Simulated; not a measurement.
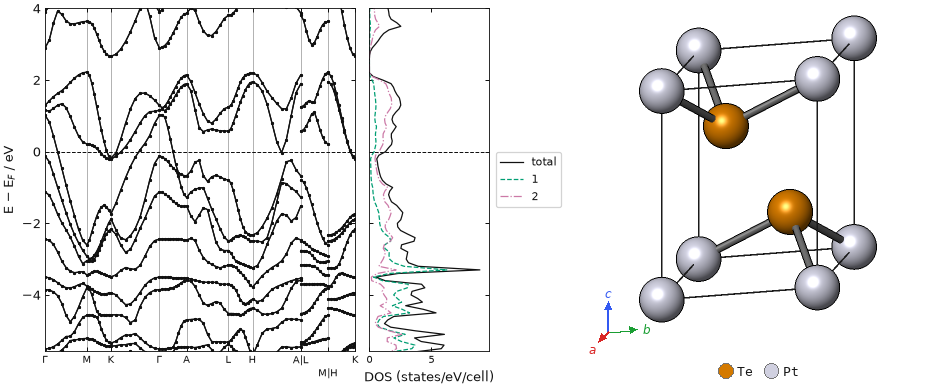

Band structure and density of states, beside the structure. Energies are counted from the Fermi level. The partial curves are projected on Löwdin-orthogonalised atomic shells.

Structure: Te₂Pt, space group P-3m1 (No. 164), 3 atoms in the cell, Te2Pt type.

Method: DFT PBE, spin-orbit coupling, plane waves, PAW, 10×10×6 k mesh, 420 eV cutoff, Gaussian smearing of 0.05 eV.

### Assign each number in the legend. The candidates: Pt 5d, Te 5p.

1 is Pt 5d; 2 is Te 5p.

### Metal, semiconductor or insulator?

A metal: 6 spinor bands cross the Fermi level along this path (the two partners of a degenerate pair count as two).

The run behind this (3 atoms in its input, 3 SCF iterations) needed 2 min (wall time) on 4 threads of Arm Neoverse V2, with a peak memory of 1.7 GiB. The host was shared, so the time is rough. The program was a development build.
